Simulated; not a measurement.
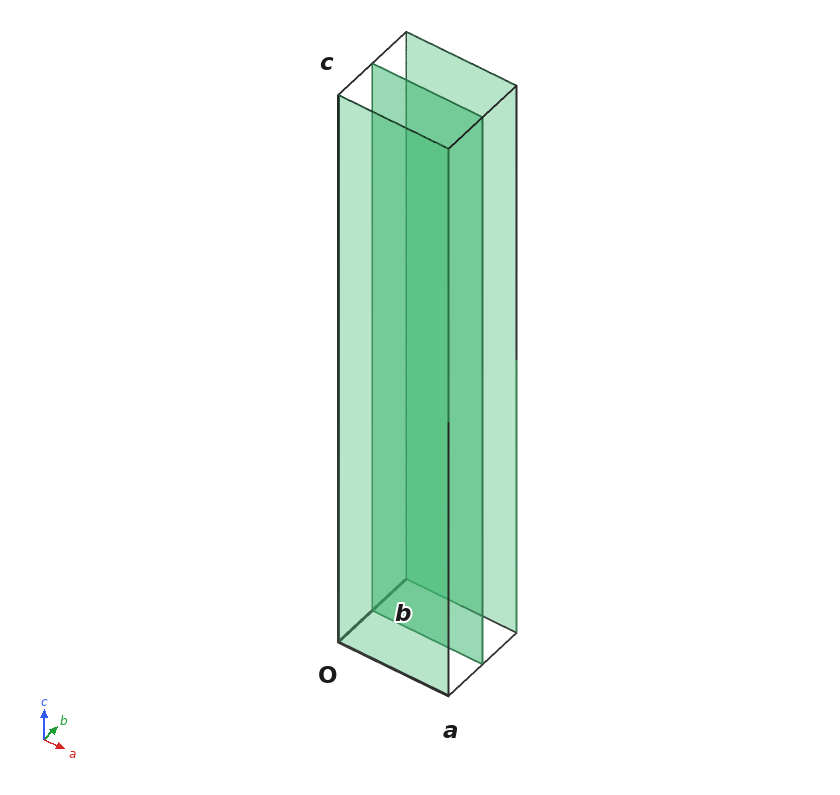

Crystal: Li, the geometry relaxed at fixed volume with the program, DFT PBE+D3(BJ), scalar-relativistic, plane waves, PAW. Every member of one family of equally spaced planes, hx + ky + lz = a whole number, that cuts the unit cell is shaded (one member passes through the origin O). Geometry calculated from the standardised cell; symmetry tolerance 0.002 Å.

a = 2.827 Å, b = 2.827 Å, c = 9.284 Å, α = 90.00°, β = 90.00°, γ = 120.00°.

Index the planes.

Answer. (0 2 0), in four indices (0 2 −2 0); the opposite sign names the same planes. The member next to the origin meets the axes a never, b at 1/2, c never.

What is the spacing?

Answer. d = 1.224 Å.

The PBE+D3(BJ) fixed-volume relaxation behind this (4 atoms in its input) took 9.4 s on one thread of Arm Neoverse V2. The host was shared, and the program was a development build.
